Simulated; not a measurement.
A periodic structure is given below.

```
CELL_PARAMETERS angstrom
2.45740 0.00000 0.00000
-1.22870 2.12817 0.00000
0.00000 0.00000 7.84023
ATOMIC_POSITIONS crystal
B 0.66667 0.33333 0.33143
N 0.66667 0.33333 0.00280
B 0.33333 0.66667 0.66477
N 0.33333 0.66667 0.33613
B 0.00000 0.00000 0.99810
N 0.00000 0.00000 0.66947
```

Question: Summarise the structure in words.

Answer: The stoichiometry is BN. Its lattice is rhombohedral (trigonal R), its space group R3m (No. 160). With Z = 3, the cell contains 3 B, 3 N. Each B has three N in a trigonal planar arrangement at 1.42 Å. Each N atom is coordinated by three B in a trigonal planar arrangement at 1.42 Å. The contacts within bonding distance build BN layers parallel to (001).

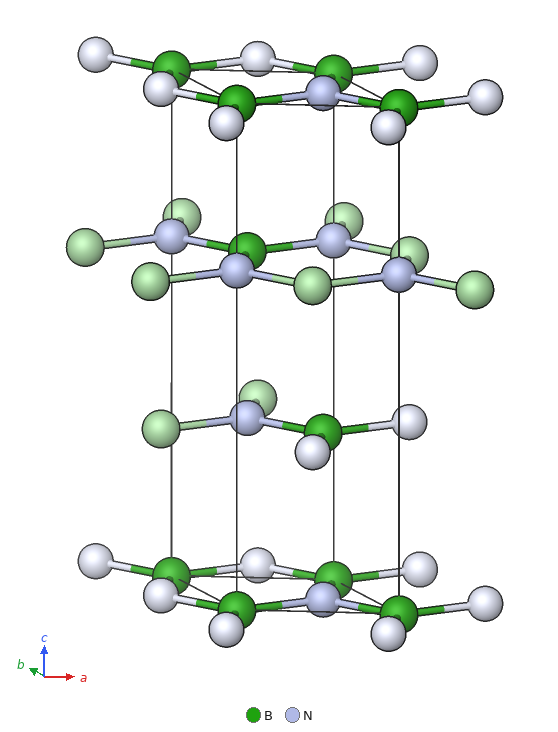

Crystal structure, ball-and-stick style, seen slightly off an axis. The edges of the conventional unit cell are marked. Bonds that leave the box are completed with the atoms at their other ends, in fainter colours.

Origin of the cell: a structure listed in the Materials Project. It was relaxed with the program, DFT LDA, scalar-relativistic, plane waves, PAW under a constraint or pressure on the cell, so some stress remains.

At this level of theory the cell isn't at rest (compressed, at 20 GPa), so its distances can differ from those at equilibrium, the more so the softer the solid.

A run of the LDA cell relaxation behind this (2 atoms in its input) needed 14 s of wall time on one thread of AMD EPYC 9R45 (Zen 5), with a peak memory of 0.38 GiB. The command was `dft run input.yaml --threads 1 --pin off --max-ram 3072MiB --backend cpu --events-out ev --progress --plain --runs-dir out`. The host was shared with other jobs. The program was a development build.
